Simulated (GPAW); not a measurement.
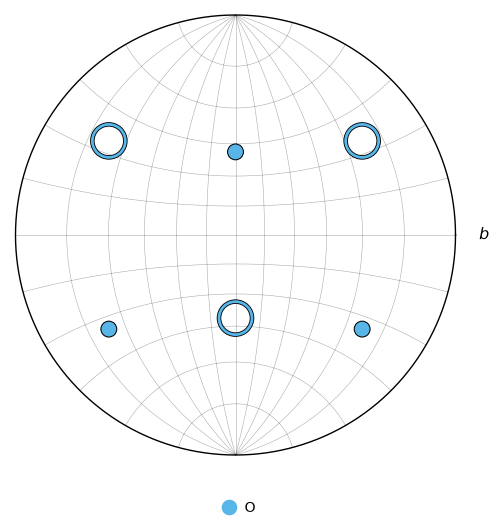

Directions from one vanadium atom at (0, 0, 0) to its bonded neighbours, in stereographic projection down c (filled: above the plane of the page or in it, open: below). Crystal: VO2, a cell listed in the Materials Project, as set up for an electronic-structure calculation. All values are computed from the atomic coordinates in the standard setting (tolerance 0.002 Å).

Neighbours are counted up to 2.42 Å for O.

```cif
data_structure
_symmetry_space_group_name_H-M 'P 1'
_symmetry_Int_Tables_number 1
_cell_length_a 5.0241
_cell_length_b 3.0672
_cell_length_c 5.0480
_cell_angle_alpha 90.000
_cell_angle_beta 107.916
_cell_angle_gamma 90.000
_cell_volume 74.02
loop_
_atom_site_label
_atom_site_type_symbol
_atom_site_fract_x
_atom_site_fract_y
_atom_site_fract_z
_atom_site_occupancy
V1 V 0.00000 0.00000 0.00000 1
O1 O 0.26167 0.00000 0.79892 1
O2 O 0.73833 0.00000 0.20108 1
V2 V 0.50000 0.50000 0.00000 1
O3 O 0.76167 0.50000 0.79892 1
O4 O 0.23833 0.50000 0.20108 1
```

### How many neighbours are there, and at what angles?

6: 2 O at 1.89 Å, 4 O at 2.02 Å. Angles between bonds: 81° (2×), 82° (4×), 98° (4×), 99° (2×), 180° (3×).

### What is the site's symmetry in the crystal?

Point group 2/m (C2h), order 4: one twofold axis, one mirror plane, an inversion centre. In C2/m, No. 12 this is Wyckoff position 2a.

A run of the PBE single point behind this (3 atoms in its input) took 4.6 min on one thread of Arm Neoverse V2. The host was shared with other jobs.
